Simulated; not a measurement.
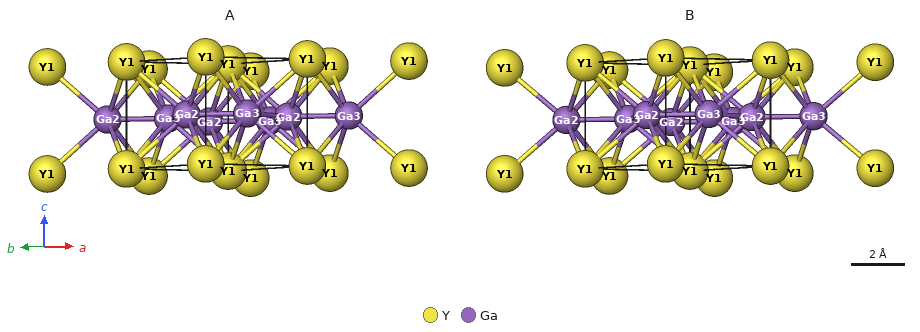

Two geometries of crystalline YGa2 (set up in P6/mmm): one is the relaxed structure, the other was perturbed away from it. A ball-and-stick model of the cell of the calculation, repeated 2 × 2 × 1 with one cell outlined, seen from a free direction.

Computed with DFT PBEsol, scalar-relativistic, plane waves, PAW. (plane-wave cutoff 420 eV; k-point mesh 12 × 12 × 10; occupations gaussian; smearing width 0.1 eV; no spin polarisation)

Which one is perturbed?

Answer. Structure A is the perturbed one. Uniaxial strain along a, −3.0 %, is applied. The b and c axes and the atoms are relaxed. The energy rises by 9.0 meV per atom. The pressure goes from 0.0 to 1.7 GPa. The principal stresses (compression positive) are 5.0 GPa along a and none across it. The drawn cell changes as follows: a 4.166 → 4.041 Å (−3.0 %), b 4.166 → 4.159 Å (−0.2 %), c 4.032 → 4.071 Å (+1.0 %), γ 120.0° → 119.1°; the volume changes by −1.3 %. The largest moves relative to the cell, 0.015 Å, are those of Ga2 and Ga3. Ga2 goes along [1 2 0]. Y stays in place. Near-neighbour distances before and after: Ga–Y 3.138 → 3.108 to 3.177 Å, Ga–Ga 2.405 → 2.372 to 2.393 Å. The space group (tolerance 0.01 Å) goes from P6/mmm (No. 191) to Cmmm (No. 65).

Wall-clock times with 3 atoms in the input, where recorded: PBEsol single point, 9.9 s; PBEsol cell relaxation, 85 s. They ran on one thread (processor not recorded). Each time covers all that its run computed. The program was a development build.
